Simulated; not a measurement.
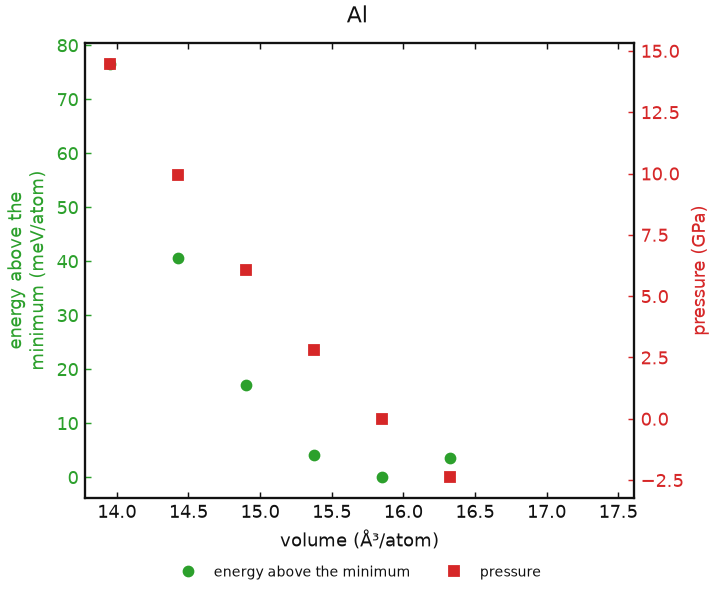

The picture above shows the energy above the minimum and pressure against volume for Al, space group P6_3/mmc (No. 194).

Structure:
```yaml
crystal:
  lattice:
    - [2.81478, 0.00000, 0.00000]
    - [-1.40739, 2.43767, 0.00000]
    - [0.00000, 0.00000, 9.24180]
  atoms:
    - { symbol: Al, position: [0.00000, 0.00000, 0.00000] }
    - { symbol: Al, position: [0.33333, 0.66667, 0.25000] }
    - { symbol: Al, position: [0.00000, 0.00000, 0.50000] }
    - { symbol: Al, position: [0.66667, 0.33333, 0.75000] }
```

Method: third-order Birch-Murnaghan fit to density functional energies at scaled volumes of the given relaxed cell, shape and atoms relaxed at each volume (as far as symmetry leaves them free); energies count from the fitted minimum; plane waves with PAW datasets, Γ-centred k mesh. Level: PBE with D3(BJ), no spin polarisation.

wave cutoff 420 eV; k mesh 18×18×6; occupations Gaussian; smearing width 0.1 eV.

The points at volume 16.804 Å³/atom and 17.438 Å³/atom are left out of the plot. What values does the calculation give there?

```
volume (Å³/atom)  energy above the minimum (meV/atom)  pressure (GPa)
          16.804                                 13.8           -4.40
          17.438                                 35.8           -6.62
```

Wall times with 4 atoms in the input, where recorded: PBE+D3(BJ) fixed-volume relaxation (7 runs), 10 to 17 s each on one thread of Intel Xeon Platinum 8488C (Sapphire Rapids); PBE+D3(BJ) cell relaxation, 39 s on one thread of Arm Neoverse V2. The times give a sense of scale, and aren't a controlled comparison. The hosts were shared, so the times are rough. The program was a development build.
